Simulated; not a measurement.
## Run report: C$_{12}$Cl, geometry relaxation (part 3 of 3)

Continued. System: C$_{12}$Cl (slab, 13 atoms in the cell). Method: DFT PBE, scalar-relativistic, plane waves, PAW, PAW set soft_1, no spin polarisation; cutoff 420 eV, 6×3×1 k-mesh, Gaussian smearing of 0.1 eV. The structure derives from a Materials Project entry. The input holds or restrains some coordinates.

Geometry of the input (Å; fractional positions):
```
4.9327  0.0000  0.0000
-1.2332  8.7859  0.0000
0.0000  0.0000  20.2907
C  0.0197  0.0788  0.1971
C  0.5197  0.0788  0.1971
C  0.2746  0.0985  0.2312
C  0.7746  0.0985  0.2312
C  0.2845  0.1379  0.2992
C  0.7845  0.1379  0.2992
C  0.0393  0.1572  0.3324
C  0.5393  0.1572  0.3324
C  0.0497  0.1987  0.4035
C  0.5497  0.1987  0.4035
C  0.3041  0.2163  0.4332
C  0.8041  0.2163  0.4332
Cl 0.5541  0.7163  0.3613
```

Output, continued:
```
  k-point 2: bands = ["-23.1655", "-21.5547", "-20.3262", "-19.2110", "-18.8849", "-17.4644", "-16.9180", "-16.6615", "-16.0855", "-14.8312", "-14.2164", "-12.4518", "-11.1281", "-11.0904", "-11.0131", "-10.8713", "-9.9671", "-9.4078", "-8.4801", "-7.7297", "-7.4041", "-6.4578", "-5.4352", "-5.1020", "-5.0323", "-5.0163", "-5.0085", "-4.9830", "-4.2405", "-4.2174", "-3.7709", "-1.9125", "-0.7098", "-0.4205", "0.7321", "1.4310", "1.7483", "2.1241", "2.5076", "2.5894", "2.9129"]
  k-point 9: bands = ["-22.2070", "-22.2012", "-20.6311", "-20.6268", "-18.3582", "-18.3539", "-16.9114", "-14.6856", "-14.6847", "-13.4760", "-13.4749", "-12.8268", "-12.8255", "-11.2464", "-11.2450", "-10.5453", "-10.5425", "-9.8646", "-9.8549", "-8.2797", "-8.2749", "-6.2418", "-6.2378", "-5.1376", "-5.0196", "-4.9952", "-4.9262", "-4.9221", "-4.8371", "-4.8359", "-1.6225", "-1.6182", "0.9758", "0.9796", "2.1679", "2.4499", "2.7525", "2.9379", "3.0015", "3.0070", "3.1126"]
--- Relaxed structure (6 steps of the walk, 6 accepted, 0 SCFs on fresh bases) ---
  F+E_penalty+E_count = -4076.94236969 eV   max|allowed force component| = 5.868e-5 eV/Å
  atoms:
    - { symbol: C, position: [0.019700504499999997, 0.0788020181, 0.19713450869999996] }
    - { symbol: C, position: [0.5197005045, 0.0788020181, 0.19713450869999996] }
    - { symbol: C, position: [0.2746256306, 0.0985025226, 0.23117041709999997] }
    - { symbol: C, position: [0.7746256306000001, 0.0985025226, 0.23117041709999997] }
    - { symbol: C, position: [0.2844758829, 0.1379035317, 0.2992422339] }
    - { symbol: C, position: [0.7844758829000001, 0.1379035317, 0.2992422339] }
    - { symbol: C, position: [0.0392966974, 0.1571967136, 0.33240235169999993] }
    - { symbol: C, position: [0.5392966973999999, 0.1571967136, 0.33240235169999993] }
    - { symbol: C, position: [0.049676942599999996, 0.19872122679999998, 0.4035397394] }
    - { symbol: C, position: [0.5496769425999999, 0.19872122679999998, 0.4035397394] }
    - { symbol: C, position: [0.3040736089, 0.21631072969999998, 0.4332382874999999] }
    - { symbol: C, position: [0.8040736089, 0.21631072969999998, 0.4332382874999999] }
    - { symbol: Cl, position: [0.5540736089, 0.7163107297, 0.3287763806996307] }
```

Trajectory as extended XYZ (Å, eV, eV/Å), 6 frames, from step=1 to step=6:
```
13
Lattice="4.9327 0.0000 0.0000 -1.2332 8.7859 0.0000 0.0000 0.0000 20.2907" Properties=species:S:1:pos:R:3:forces:R:3 step=1 energy=-4076.93251
C     0.0000    0.6923    4.0000   -0.0038   0.5260   2.0847
C     2.4663    0.6923    4.0000    0.0016   0.5229   2.0896
C     1.2332    0.8654    4.6906    0.0012  -0.8866  -3.4614
C     3.6995    0.8654    4.6906    0.0019  -0.8783  -3.4610
C     1.2332    1.2116    6.0718    0.0026   0.3972   1.5955
C     3.6995    1.2116    6.0718   -0.0020   0.3882   1.5888
C     0.0000    1.3811    6.7447   -0.0032  -0.0281  -0.0946
C     2.4663    1.3811    6.7447    0.0031  -0.0407  -0.0787
C     0.0000    1.7459    8.1881   -0.0025   0.1439   0.4763
C     2.4663    1.7459    8.1881   -0.0005   0.1522   0.4767
C     1.2332    1.9005    8.7907    0.0078  -0.1623  -0.5948
C     3.6995    1.9005    8.7907   -0.0049  -0.1777  -0.5934
Cl    1.8497    6.2934    7.3307   -0.0014   0.0421  -0.0298
13
Lattice="4.9327 0.0000 0.0000 -1.2332 8.7859 0.0000 0.0000 0.0000 20.2907" Properties=species:S:1:pos:R:3:forces:R:3 step=2 energy=-4076.93387
C     0.0000    0.6923    4.0000   -0.0036   0.5281   2.0918
C     2.4663    0.6923    4.0000    0.0013   0.5246   2.0966
C     1.2332    0.8654    4.6906    0.0014  -0.8878  -3.4642
C     3.6995    0.8654    4.6906    0.0019  -0.8794  -3.4651
C     1.2332    1.2116    6.0718    0.0025   0.3966   1.5935
C     3.6995    1.2116    6.0718   -0.0018   0.3878   1.5871
C     0.0000    1.3811    6.7447   -0.0030  -0.0282  -0.0980
C     2.4663    1.3811    6.7447    0.0029  -0.0410  -0.0822
C     0.0000    1.7459    8.1881   -0.0026   0.1434   0.4738
C     2.4663    1.7459    8.1881   -0.0004   0.1518   0.4740
C     1.2332    1.9005    8.7907    0.0075  -0.1617  -0.5905
C     3.6995    1.9005    8.7907   -0.0046  -0.1766  -0.5890
Cl    1.8497    6.2934    7.2835   -0.0015   0.0426  -0.0277
13
Lattice="4.9327 0.0000 0.0000 -1.2332 8.7859 0.0000 0.0000 0.0000 20.2907" Properties=species:S:1:pos:R:3:forces:R:3 step=3 energy=-4076.93842
C     0.0000    0.6923    4.0000   -0.0048   0.5357   2.1168
C     2.4663    0.6923    4.0000    0.0017   0.5304   2.1218
C     1.2332    0.8654    4.6906    0.0015  -0.8948  -3.4832
C     3.6995    0.8654    4.6906    0.0030  -0.8858  -3.4867
C     1.2332    1.2116    6.0718    0.0025   0.3958   1.5929
C     3.6995    1.2116    6.0718   -0.0013   0.3878   1.5857
C     0.0000    1.3811    6.7447   -0.0031  -0.0282  -0.1081
C     2.4663    1.3811    6.7447    0.0028  -0.0412  -0.0922
C     0.0000    1.7459    8.1881   -0.0021   0.1404   0.4609
C     2.4663    1.7459    8.1881   -0.0004   0.1486   0.4597
C     1.2332    1.9005    8.7907    0.0062  -0.1597  -0.5751
C     3.6995    1.9005    8.7907   -0.0038  -0.1729  -0.5736
Cl    1.8497    6.2934    7.0885   -0.0022   0.0440  -0.0189
13
Lattice="4.9327 0.0000 0.0000 -1.2332 8.7859 0.0000 0.0000 0.0000 20.2907" Properties=species:S:1:pos:R:3:forces:R:3 step=4 energy=-4076.94125
C     0.0000    0.6923    4.0000   -0.0061   0.5436   2.1420
C     2.4663    0.6923    4.0000    0.0022   0.5362   2.1470
C     1.2332    0.8654    4.6906    0.0013  -0.9020  -3.5023
C     3.6995    0.8654    4.6906    0.0045  -0.8925  -3.5087
C     1.2332    1.2116    6.0718    0.0027   0.3944   1.5908
C     3.6995    1.2116    6.0718   -0.0008   0.3882   1.5828
C     0.0000    1.3811    6.7447   -0.0034  -0.0281  -0.1172
C     2.4663    1.3811    6.7447    0.0027  -0.0410  -0.1014
C     0.0000    1.7459    8.1881   -0.0016   0.1369   0.4466
C     2.4663    1.7459    8.1881   -0.0003   0.1448   0.4440
C     1.2332    1.9005    8.7907    0.0048  -0.1566  -0.5575
C     3.6995    1.9005    8.7907   -0.0031  -0.1684  -0.5561
Cl    1.8497    6.2934    6.8935   -0.0030   0.0445  -0.0101
13
Lattice="4.9327 0.0000 0.0000 -1.2332 8.7859 0.0000 0.0000 0.0000 20.2907" Properties=species:S:1:pos:R:3:forces:R:3 step=5 energy=-4076.94235
C     0.0000    0.6923    4.0000   -0.0075   0.5519   2.1673
C     2.4663    0.6923    4.0000    0.0028   0.5418   2.1717
C     1.2332    0.8654    4.6906    0.0007  -0.9091  -3.5210
C     3.6995    0.8654    4.6906    0.0065  -0.8996  -3.5302
C     1.2332    1.2116    6.0718    0.0031   0.3925   1.5868
C     3.6995    1.2116    6.0718   -0.0003   0.3895   1.5779
C     0.0000    1.3811    6.7447   -0.0038  -0.0279  -0.1247
C     2.4663    1.3811    6.7447    0.0028  -0.0407  -0.1095
C     0.0000    1.7459    8.1881   -0.0010   0.1330   0.4308
C     2.4663    1.7459    8.1881   -0.0002   0.1403   0.4270
C     1.2332    1.9005    8.7907    0.0035  -0.1525  -0.5381
C     3.6995    1.9005    8.7907   -0.0024  -0.1635  -0.5367
Cl    1.8497    6.2934    6.6985   -0.0041   0.0442  -0.0013
13
Lattice="4.9327 0.0000 0.0000 -1.2332 8.7859 0.0000 0.0000 0.0000 20.2907" Properties=species:S:1:pos:R:3:forces:R:3 step=6 energy=-4076.94237
C     0.0000    0.6923    4.0000   -0.0077   0.5530   2.1709
C     2.4663    0.6923    4.0000    0.0029   0.5426   2.1752
C     1.2332    0.8654    4.6906    0.0006  -0.9101  -3.5238
C     3.6995    0.8654    4.6906    0.0069  -0.9006  -3.5333
C     1.2332    1.2116    6.0718    0.0032   0.3922   1.5862
C     3.6995    1.2116    6.0718   -0.0002   0.3898   1.5772
C     0.0000    1.3811    6.7447   -0.0039  -0.0279  -0.1257
C     2.4663    1.3811    6.7447    0.0028  -0.0406  -0.1106
C     0.0000    1.7459    8.1881   -0.0009   0.1324   0.4285
C     2.4663    1.7459    8.1881   -0.0002   0.1397   0.4246
C     1.2332    1.9005    8.7907    0.0033  -0.1518  -0.5352
C     3.6995    1.9005    8.7907   -0.0023  -0.1628  -0.5338
Cl    1.8497    6.2934    6.6711   -0.0043   0.0442  -0.0001
```

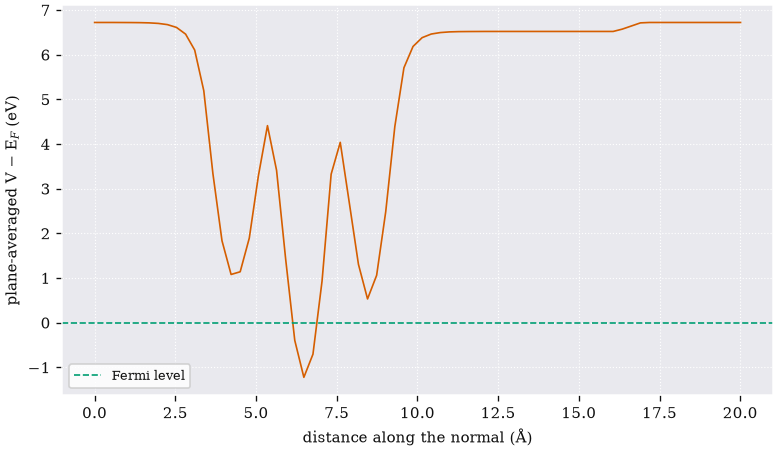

Figure 1. Plane average of the electrostatic potential energy of an electron across the cell, from the Fermi level. The vacuum level lies 6.52 eV above the Fermi level on the upper side and 6.72 eV on the lower.

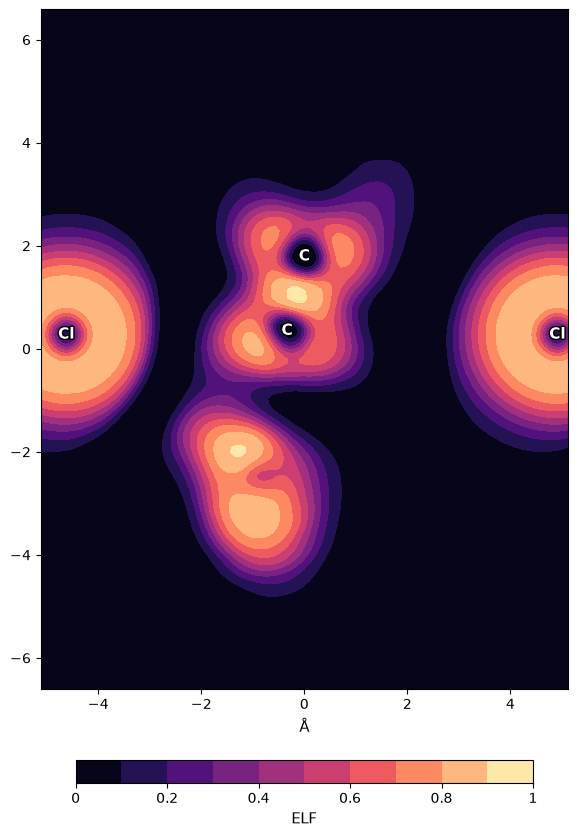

Figure 2. ELF on the (11̄0) plane of the calculation cell, a cut from vacuum to vacuum. Atoms in the plane: C and Cl. C–C (1.49 Å): the ELF peaks at about 0.90 between the atoms (a covalent bond). In a PAW calculation such maps are meaningful between the atoms, not at the nuclei.

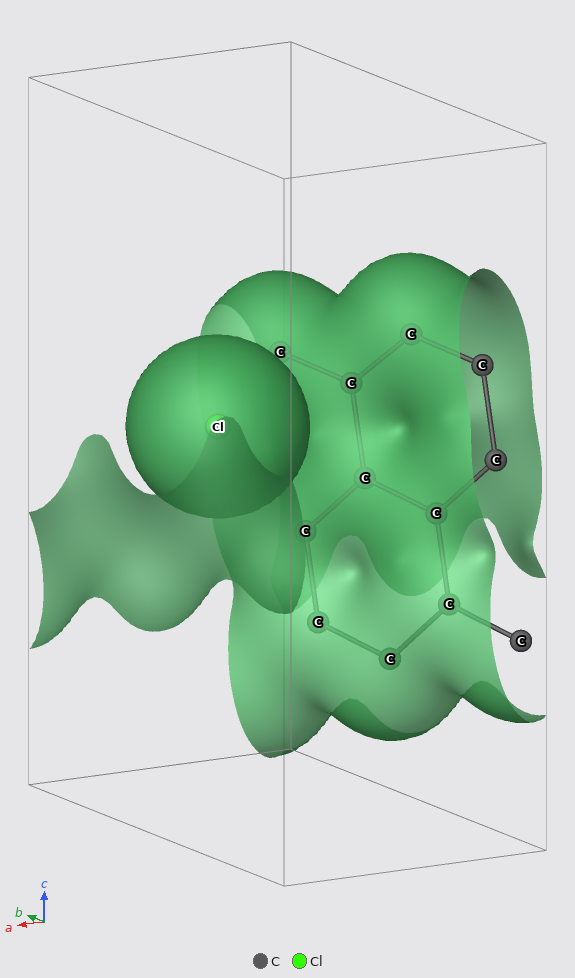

Figure 3. Isosurface of the valence electron density at 0.1 e/Å³ (green), seen at an oblique angle. Sticks mark near contacts. At this value the density is joined into chains; it holds about 95 % of the electrons treated as valence. It is pinched off along the C–Cl (3.80 Å) contacts. On the grid the lowest density along these lines, outside the cores, is 2.2 e/Å³ (C–C, 1.38 Å), 0.02 e/Å³ (C–Cl, 3.80 Å), 1.9 e/Å³ (C–C, 1.42 Å) and 1.7 e/Å³ (C–C, 1.49 Å).

Summary:

```json
{"quantity": "outcome", "value": "converged under the restraints of the input"}
{"quantity": "electrons treated", "value": "55"}
{"quantity": "free energy", "value": "−4076.9424 eV"}
{"quantity": "work function, top face", "value": "6.52 eV"}
{"quantity": "work function, bottom face", "value": "6.72 eV"}
{"quantity": "Fermi energy", "value": "−4.918 eV"}
{"quantity": "gap on the k-point mesh", "value": "none (metallic)"}
{"quantity": "final volume", "value": "879.36 Å³"}
{"quantity": "work function (upper face)", "value": "6.52 eV"}
{"quantity": "largest force (length of the vector) at the end, held atoms and coordinates included", "value": "3.646 eV/Å"}
{"quantity": "wall time", "value": "73 s (CPU time 4.7 min)"}
{"quantity": "peak memory", "value": "1.3 GiB"}
```

Remarks:

Warnings of the run: the exchange-correlation potential is rough where the density is thin. The cell holds an odd number of electrons but the run has no spin polarisation.
